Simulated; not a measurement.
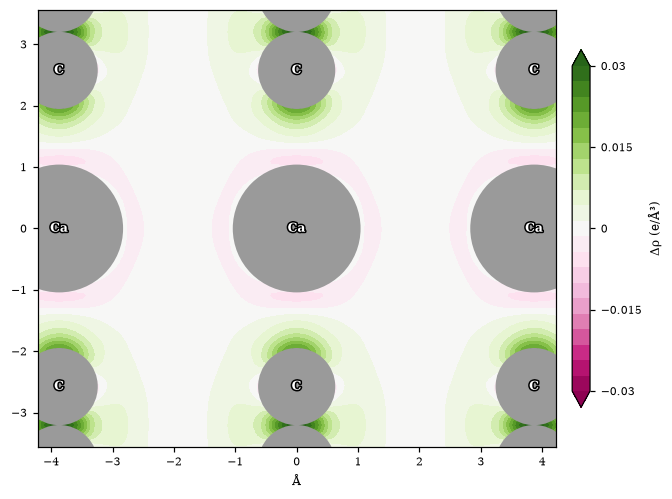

CaC₂: difference of two self-consistent densities at the same geometry, ρ(r2SCAN) − ρ(PBE), on the (010) plane of the conventional cell. Grey discs cover the cores, where the PAW densities can't be compared. Cores are masked to 1.0 Å (Ca) and 0.6 Å (C).

Space group I4/mmm; not relaxed (largest force 0.5 eV/Å). The cell comes from a database of computed structures, not from a measurement.

Both runs: unnamed code, scalar-relativistic, plane waves and PAW, same cutoff, k-points and PAW files (made with PBE).

> How does the change of level move the electrons?

Against PBE, and outside the masked cores, the largest gain lies in the shortest C–C contact, between the masked cores, and the largest loss lies at the edge of the masked core of Ca. At this volume the pressure is 1 GPa with PBE and 0 GPa with r2SCAN. The gap on the mesh is 1.34 eV with PBE and 1.66 eV with r2SCAN.

Run times: 28 s (r2SCAN) and 27 s (base cell), on 1 thread of Arm Neoverse V2 (shared host).
